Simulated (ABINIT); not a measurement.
## Geometry relaxation of ZrPbO3 (part 1 of 3)

ZrPbO3 (Pm-3m, 5 atoms in the cell), computed with Kohn-Sham DFT of a periodic cell, LDA, HGH LDA (ABINIT 10.8.3).

The structure derives from a Materials Project entry. The run did not end well.

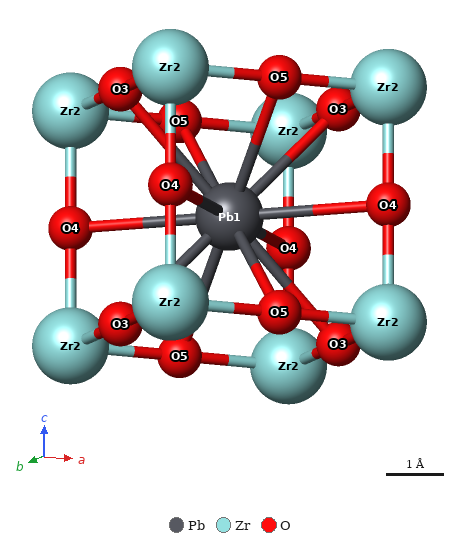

Figure 1. The structure as given in the input (ball-and-stick view of the cell of the calculation, seen at an oblique angle; atoms are numbered from 1 in the order of the input). An atom can appear more than once, as a periodic image.

Input file:
```
pp_dirpath "./"
pseudos "Pb.hgh, Zr.hgh, O.hgh"

acell 3*1.0
rprim
     7.9537306469     0.0000000000     0.0000000000
     0.0000000000     7.9537306469     0.0000000000
     0.0000000000     0.0000000000     7.9537306469
ntypat 3
znucl 82 40 8
natom 5
typat 1 2 3 3 3
chkprim 0
chksymtnons 0
tolsym 1.0e-6
xred
            1/2            1/2            1/2
            0.0            0.0            0.0
            0.0            1/2            0.0
            0.0            0.0            1/2
            1/2            0.0            0.0

ecut 2993.252487 eV
ecutsm 0.5

kptopt 1
ngkpt 4 4 4
nshiftk 1
shiftk 0.0 0.0 0.0

ixc 7

nband 17
occopt 3
tsmear 0.05 eV

nstep 80
tolvrs 1.0e-12

iomode 3
prteig 0
prtebands 0
prtwf 0
prtden 0

ionmov 2
optcell 2
ntime 50
tolmxf 2.0e-5
dilatmx 1.08
```

Run as:
```bash
abinit run.abi > log 2>&1
```

What the program printed:
```
.Version 10.8.3 of ABINIT
 Symmetries : space group Pm -3 m (#221); Bravais cP (primitive cubic)
================================================================================
 Values of the parameters that define the memory need of the present run
     intxc =       0    ionmov =       2      iscf =       7    lmnmax =       7
     lnmax =       7     mgfft =      90  mpssoang =       3    mqgrid =    4056
     natom =       5  nloc_mem =       1    nspden =       1   nspinor =       1
    nsppol =       1      nsym =      48    n1xccc =       0    ntypat =       3
    occopt =       3   xclevel =       1
       mpw =       34985          nfft =      729000          nkpt =          10
================================================================================
================================================================================

--------------------------------------------------------------------------------
------------- Echo of variables that govern the present computation ------------
--------------------------------------------------------------------------------
 -outvars: echo values of preprocessed input variables --------
            acell      1.0000000000E+00  1.0000000000E+00  1.0000000000E+00 Bohr
              amu      2.07200000E+02  9.12240000E+01  1.59994000E+01
          chkprim           0
      chksymtnons           0
          dilatmx      1.08000000E+00
             ecut      1.10000000E+02 Hartree
           ecutsm      5.00000000E-01 Hartree
           ionmov           2
              ixc           7
         kptrlatt        4    0    0      0    4    0      0    0    4
          kptrlen      3.18149226E+01
            natom           5
            nband          17
            ngfft          90      90      90
             nkpt          10
            nstep          80
             nsym          48
            ntime          50
           ntypat           3
           occopt           3
          optcell           2
           prtden           0
        prtebands           0
           prteig           0
            prtwf           0
            rprim      7.9537306469E+00  0.0000000000E+00  0.0000000000E+00
                       0.0000000000E+00  7.9537306469E+00  0.0000000000E+00
                       0.0000000000E+00  0.0000000000E+00  7.9537306469E+00
          spgroup         221
           tolmxf      2.00000000E-05
           tolsym      1.00000000E-06
           tolvrs      1.00000000E-12
           tsmear      1.83746611E-03 Hartree
            typat      1  2  3  3  3
           xangst      2.1044664986E+00  2.1044664986E+00  2.1044664986E+00
                       0.0000000000E+00  0.0000000000E+00  0.0000000000E+00
                       0.0000000000E+00  2.1044664986E+00  0.0000000000E+00
                       0.0000000000E+00  0.0000000000E+00  2.1044664986E+00
                       2.1044664986E+00  0.0000000000E+00  0.0000000000E+00
            xcart      3.9768653235E+00  3.9768653235E+00  3.9768653235E+00
                       0.0000000000E+00  0.0000000000E+00  0.0000000000E+00
                       0.0000000000E+00  3.9768653235E+00  0.0000000000E+00
                       0.0000000000E+00  0.0000000000E+00  3.9768653235E+00
                       3.9768653235E+00  0.0000000000E+00  0.0000000000E+00
             xred      5.0000000000E-01  5.0000000000E-01  5.0000000000E-01
                       0.0000000000E+00  0.0000000000E+00  0.0000000000E+00
                       0.0000000000E+00  5.0000000000E-01  0.0000000000E+00
                       0.0000000000E+00  0.0000000000E+00  5.0000000000E-01
                       5.0000000000E-01  0.0000000000E+00  0.0000000000E+00
            znucl       82.00000   40.00000    8.00000

================================================================================

 chkinp: Checking input parameters for consistency.

================================================================================
== DATASET  1 ==================================================================

--- !DatasetInfo
iteration_state: {dtset: 1, }
dimensions: {natom: 5, nkpt: 10, mband: 17, nsppol: 1, nspinor: 1, nspden: 1, mpw: 34985, }
cutoff_energies: {ecut: 110.0, pawecutdg:  -1.0, }
electrons: {nelect:   2.60000000E+01, charge:   0.00000000E+00, occopt:   3.00000000E+00, tsmear:   1.83746611E-03, }
meta: {optdriver: 0, ionmov: 2, optcell: 2, iscf: 7, paral_kgb: 0, }
...

 Exchange-correlation functional for the present dataset will be:
  LDA: Perdew-Wang 92 LSD fit to Ceperley-Alder data - ixc=7
  J.P.Perdew and Y.Wang, PRB 45, 13244 (1992)

 Real(R)+Recip(G) space primitive vectors, cartesian coordinates (Bohr,Bohr^-1):
 R(1)=  7.9537306  0.0000000  0.0000000  G(1)=  0.1257272  0.0000000  0.0000000
 R(2)=  0.0000000  7.9537306  0.0000000  G(2)=  0.0000000  0.1257272  0.0000000
 R(3)=  0.0000000  0.0000000  7.9537306  G(3)=  0.0000000  0.0000000  0.1257272
 Unit cell volume ucvol=  5.0316757E+02 bohr^3
 Angles (23,13,12)=  9.00000000E+01  9.00000000E+01  9.00000000E+01 degrees

 getcut: wavevector=  0.0000  0.0000  0.0000  ngfft=  90  90  90
         ecut(hartree)=    128.304   => boxcut(ratio)=   2.21915

 getcut : COMMENT -
  Note that boxcut > 2.2 ; recall that boxcut=Gcut(box)/Gcut(sphere) = 2
  is sufficient for exact treatment of convolution.
  Such a large boxcut is a waste : you could raise ecut
  e.g. ecut=  157.962143 Hartrees makes boxcut=2

--- Pseudopotential description ------------------------------------------------
- pspini: atom type   1  psp file is ./Pb.hgh
  82.00000   4.00000     10605                znucl, zion, pspdat
    3    1    2    0      2001   0.00000      pspcod,pspxc,lmax,lloc,mmax,r2well

 pspatm : COMMENT -
  the projectors are not normalized,
  so that the KB energies are not consistent with
  definition in PRB44, 8503 (1991).
  However, this does not influence the results obtained hereafter.

- pspini: atom type   2  psp file is ./Zr.hgh
  40.00000   4.00000     10605                znucl, zion, pspdat
    3    1    2    0      2001   0.00000      pspcod,pspxc,lmax,lloc,mmax,r2well

 pspatm : COMMENT -
  the projectors are not normalized,
  so that the KB energies are not consistent with
  definition in PRB44, 8503 (1991).
  However, this does not influence the results obtained hereafter.

- pspini: atom type   3  psp file is ./O.hgh
   8.00000   6.00000     10605                znucl, zion, pspdat
    3    1    1    0      2001   0.00000      pspcod,pspxc,lmax,lloc,mmax,r2well

 pspatm : COMMENT -
  the projectors are not normalized,
  so that the KB energies are not consistent with
  definition in PRB44, 8503 (1991).
  However, this does not influence the results obtained hereafter.

   5.59247671E+02                                ecore*ucvol(ha*bohr**3)
--------------------------------------------------------------------------------

================================================================================

=== [ionmov= 2] Broyden-Fletcher-Goldfarb-Shanno method (forces)
================================================================================

--- Iteration: ( 1/50) Internal Cycle: (1/1)
--------------------------------------------------------------------------------

---SELF-CONSISTENT-FIELD CONVERGENCE--------------------------------------------

--- !BeginCycle
iteration_state: {dtset: 1, itime: 1, icycle: 1, }
solver: {iscf: 7, nstep: 80, nline: 4, wfoptalg: 0, }
tolerances: {tolvrs: 1.00E-12, }
...

     iter   Etot(hartree)      deltaE(h)  residm     vres2
 ETOT  1  -54.654669626701    -5.465E+01 1.784E-01 4.157E+03
 ETOT  2  -55.003891081636    -3.492E-01 5.367E-02 1.102E+03
 ETOT  3  -55.025981074078    -2.209E-02 4.300E-03 2.842E+02
 ETOT  4  -55.040191488618    -1.421E-02 1.538E-03 7.413E+01
 ETOT  5  -55.043020827846    -2.829E-03 2.729E-04 1.009E+00
 ETOT  6  -55.043066926775    -4.610E-05 1.738E-04 7.860E-03
 ETOT  7  -55.043067160952    -2.342E-07 4.776E-05 1.692E-04
 ETOT  8  -55.043067163476    -2.525E-09 4.760E-05 1.636E-05
 ETOT  9  -55.043067164155    -6.791E-10 1.310E-05 1.716E-07
 ETOT 10  -55.043067164176    -2.099E-11 1.323E-05 2.321E-10
 ETOT 11  -55.043067164161     1.565E-11 6.781E-06 8.921E-12
 ETOT 12  -55.043067164167    -6.480E-12 3.943E-06 1.193E-12
 ETOT 13  -55.043067164160     7.269E-12 3.927E-06 2.332E-14

 At SCF step   13       vres2   =  2.33E-14 < tolvrs=  1.00E-12 =>converged.

 Cartesian components of stress tensor (hartree/bohr^3)
  sigma(1 1)=  4.70085796E-04  sigma(3 2)=  0.00000000E+00
  sigma(2 2)=  4.70085796E-04  sigma(3 1)=  0.00000000E+00
  sigma(3 3)=  4.70085796E-04  sigma(2 1)=  0.00000000E+00

--- !ResultsGS
iteration_state: {dtset: 1, itime: 1, icycle: 1, }
comment   : Summary of ground state results
lattice_vectors:
- [  7.9537306,   0.0000000,   0.0000000, ]
- [  0.0000000,   7.9537306,   0.0000000, ]
- [  0.0000000,   0.0000000,   7.9537306, ]
lattice_lengths: [   7.95373,    7.95373,    7.95373, ]
lattice_angles: [ 90.000,  90.000,  90.000, ] # degrees, (23, 13, 12)
lattice_volume:   5.0316757E+02
convergence: {deltae:  7.269E-12, res2:  2.332E-14, residm:  3.927E-06, diffor: null, }
etotal    :  -5.50430672E+01
entropy   :   0.00000000E+00
fermie    :   1.75911387E-01
cartesian_stress_tensor: # hartree/bohr^3
- [  4.70085796E-04,   0.00000000E+00,   0.00000000E+00, ]
- [  0.00000000E+00,   4.70085796E-04,   0.00000000E+00, ]
- [  0.00000000E+00,   0.00000000E+00,   4.70085796E-04, ]
pressure_GPa:  -1.3830E+01
xred      :
- [  5.0000E-01,   5.0000E-01,   5.0000E-01, Pb]
- [  0.0000E+00,   0.0000E+00,   0.0000E+00, Zr]
- [  0.0000E+00,   5.0000E-01,   0.0000E+00,  O]
- [  0.0000E+00,   0.0000E+00,   5.0000E-01,  O]
- [  5.0000E-01,   0.0000E+00,   0.0000E+00,  O]
cartesian_forces: # hartree/bohr
- [ -0.00000000E+00,  -0.00000000E+00,  -0.00000000E+00, ]
- [ -0.00000000E+00,  -0.00000000E+00,  -0.00000000E+00, ]
- [ -0.00000000E+00,  -0.00000000E+00,  -0.00000000E+00, ]
- [ -0.00000000E+00,  -0.00000000E+00,  -0.00000000E+00, ]
- [ -0.00000000E+00,  -0.00000000E+00,  -0.00000000E+00, ]
force_length_stats: {min:   0.00000000E+00, max:   0.00000000E+00, mean:   0.00000000E+00, }
...

 Integrated electronic density in atomic spheres:
 ------------------------------------------------
 Atom  Sphere_radius  Integrated_density
    1        2.00000          0.96957367
    2        2.00000          0.93552331
    3        2.00000          6.09431011
    4        2.00000          6.09431011
    5        2.00000          6.09431011

---OUTPUT-----------------------------------------------------------------------

 Cartesian coordinates (xcart) [bohr]
  3.97686532345000E+00  3.97686532345000E+00  3.97686532345000E+00
  0.00000000000000E+00  0.00000000000000E+00  0.00000000000000E+00
  0.00000000000000E+00  3.97686532345000E+00  0.00000000000000E+00
  0.00000000000000E+00  0.00000000000000E+00  3.97686532345000E+00
  3.97686532345000E+00  0.00000000000000E+00  0.00000000000000E+00
 Reduced coordinates (xred)
  5.00000000000000E-01  5.00000000000000E-01  5.00000000000000E-01
  0.00000000000000E+00  0.00000000000000E+00  0.00000000000000E+00
  0.00000000000000E+00  5.00000000000000E-01  0.00000000000000E+00
  0.00000000000000E+00  0.00000000000000E+00  5.00000000000000E-01
  5.00000000000000E-01  0.00000000000000E+00  0.00000000000000E+00
 Cartesian forces (fcart) [Ha/bohr]; max,rms= 0.00000E+00 0.00000E+00 (free atoms)
 -0.00000000000000E+00 -0.00000000000000E+00 -0.00000000000000E+00
 -0.00000000000000E+00 -0.00000000000000E+00 -0.00000000000000E+00
 -0.00000000000000E+00 -0.00000000000000E+00 -0.00000000000000E+00
 -0.00000000000000E+00 -0.00000000000000E+00 -0.00000000000000E+00
 -0.00000000000000E+00 -0.00000000000000E+00 -0.00000000000000E+00
 Gradient of E wrt nuclear positions in reduced coordinates (gred)
  0.00000000000000E+00  0.00000000000000E+00  0.00000000000000E+00
  0.00000000000000E+00  0.00000000000000E+00  0.00000000000000E+00
  0.00000000000000E+00  0.00000000000000E+00  0.00000000000000E+00
  0.00000000000000E+00  0.00000000000000E+00  0.00000000000000E+00
  0.00000000000000E+00  0.00000000000000E+00  0.00000000000000E+00
 Scale of Primitive Cell (acell) [bohr]
  1.00000000000000E+00  1.00000000000000E+00  1.00000000000000E+00
 Real space primitive translations (rprimd) [bohr]
  7.95373064690000E+00  0.00000000000000E+00  0.00000000000000E+00
  0.00000000000000E+00  7.95373064690000E+00  0.00000000000000E+00
  0.00000000000000E+00  0.00000000000000E+00  7.95373064690000E+00
 Unitary Cell Volume (ucvol) [Bohr^3]=  5.03167565621786E+02
 Angles (23,13,12)= [degrees]
  9.00000000000000E+01  9.00000000000000E+01  9.00000000000000E+01
 Lengths [Bohr]
  7.95373064690000E+00  7.95373064690000E+00  7.95373064690000E+00
 Stress tensor in cartesian coordinates (strten) [Ha/bohr^3]
  4.70085795595287E-04  0.00000000000000E+00  0.00000000000000E+00
  0.00000000000000E+00  4.70085795595285E-04  0.00000000000000E+00
  0.00000000000000E+00  0.00000000000000E+00  4.70085795595286E-04
 Total energy (etotal) [Ha]= -5.50430671641598E+01

--- Iteration: ( 2/50) Internal Cycle: (1/1)
--------------------------------------------------------------------------------

---SELF-CONSISTENT-FIELD CONVERGENCE--------------------------------------------

--- !BeginCycle
iteration_state: {dtset: 1, itime: 2, icycle: 1, }
solver: {iscf: 7, nstep: 80, nline: 4, wfoptalg: 0, }
tolerances: {tolvrs: 1.00E-12, }
...

     iter   Etot(hartree)      deltaE(h)  residm     vres2
 ETOT  1  -54.940151440707    -5.494E+01 2.044E-03 3.369E+03
 ETOT  2  -54.764909497842     1.752E-01 1.514E-03 5.489E+03
 ETOT  3  -55.046449494580    -2.815E-01 7.819E-03 1.323E+02
 ETOT  4  -55.051173842667    -4.724E-03 6.321E-04 1.142E+00
 ETOT  5  -55.051207298097    -3.346E-05 6.734E-05 3.321E-01
 ETOT  6  -55.051216511133    -9.213E-06 1.135E-04 2.223E-04
 ETOT  7  -55.051216519021    -7.888E-09 1.355E-05 2.135E-05
 ETOT  8  -55.051216519699    -6.774E-10 2.614E-05 2.345E-07
 ETOT  9  -55.051216519701    -2.295E-12 3.244E-06 8.037E-09
 ETOT 10  -55.051216519711    -9.926E-12 6.080E-06 8.670E-10
 ETOT 11  -55.051216519707     4.157E-12 7.702E-07 4.344E-12
 ETOT 12  -55.051216519694     1.244E-11 1.417E-06 3.634E-14

 At SCF step   12       vres2   =  3.63E-14 < tolvrs=  1.00E-12 =>converged.

 Cartesian components of stress tensor (hartree/bohr^3)
  sigma(1 1)=  2.99186342E-04  sigma(3 2)=  0.00000000E+00
  sigma(2 2)=  2.99186342E-04  sigma(3 1)=  0.00000000E+00
  sigma(3 3)=  2.99186342E-04  sigma(2 1)=  0.00000000E+00

--- !ResultsGS
iteration_state: {dtset: 1, itime: 2, icycle: 1, }
comment   : Summary of ground state results
lattice_vectors:
- [  7.8415626,   0.0000000,   0.0000000, ]
- [  0.0000000,   7.8415626,   0.0000000, ]
- [  0.0000000,   0.0000000,   7.8415626, ]
lattice_lengths: [   7.84156,    7.84156,    7.84156, ]
lattice_angles: [ 90.000,  90.000,  90.000, ] # degrees, (23, 13, 12)
lattice_volume:   4.8217849E+02
convergence: {deltae:  1.244E-11, res2:  3.634E-14, residm:  1.417E-06, diffor: null, }
etotal    :  -5.50512165E+01
entropy   :   0.00000000E+00
fermie    :   1.91177378E-01
cartesian_stress_tensor: # hartree/bohr^3
- [  2.99186342E-04,   0.00000000E+00,   0.00000000E+00, ]
- [  0.00000000E+00,   2.99186342E-04,   0.00000000E+00, ]
- [  0.00000000E+00,   0.00000000E+00,   2.99186342E-04, ]
pressure_GPa:  -8.8024E+00
xred      :
- [  5.0000E-01,   5.0000E-01,   5.0000E-01, Pb]
- [  0.0000E+00,   0.0000E+00,   0.0000E+00, Zr]
- [  0.0000E+00,   5.0000E-01,   0.0000E+00,  O]
- [  0.0000E+00,   0.0000E+00,   5.0000E-01,  O]
- [  5.0000E-01,   0.0000E+00,   0.0000E+00,  O]
cartesian_forces: # hartree/bohr
- [ -0.00000000E+00,  -0.00000000E+00,  -0.00000000E+00, ]
- [ -0.00000000E+00,  -0.00000000E+00,  -0.00000000E+00, ]
- [ -0.00000000E+00,  -0.00000000E+00,  -0.00000000E+00, ]
- [ -0.00000000E+00,  -0.00000000E+00,  -0.00000000E+00, ]
- [ -0.00000000E+00,  -0.00000000E+00,  -0.00000000E+00, ]
force_length_stats: {min:   0.00000000E+00, max:   0.00000000E+00, mean:   0.00000000E+00, }
...

 Integrated electronic density in atomic spheres:
 ------------------------------------------------
 Atom  Sphere_radius  Integrated_density
    1        2.00000          0.97756491
    2        2.00000          0.97463254
    3        2.00000          6.12575719
    4        2.00000          6.12575719
    5        2.00000          6.12575719

---OUTPUT-----------------------------------------------------------------------
```

Cost: the LDA cell relaxation behind this (5 atoms in its input) was stopped at its time limit after 25 min of wall time on one thread of Arm Neoverse N1. The host was shared, so the time is rough.
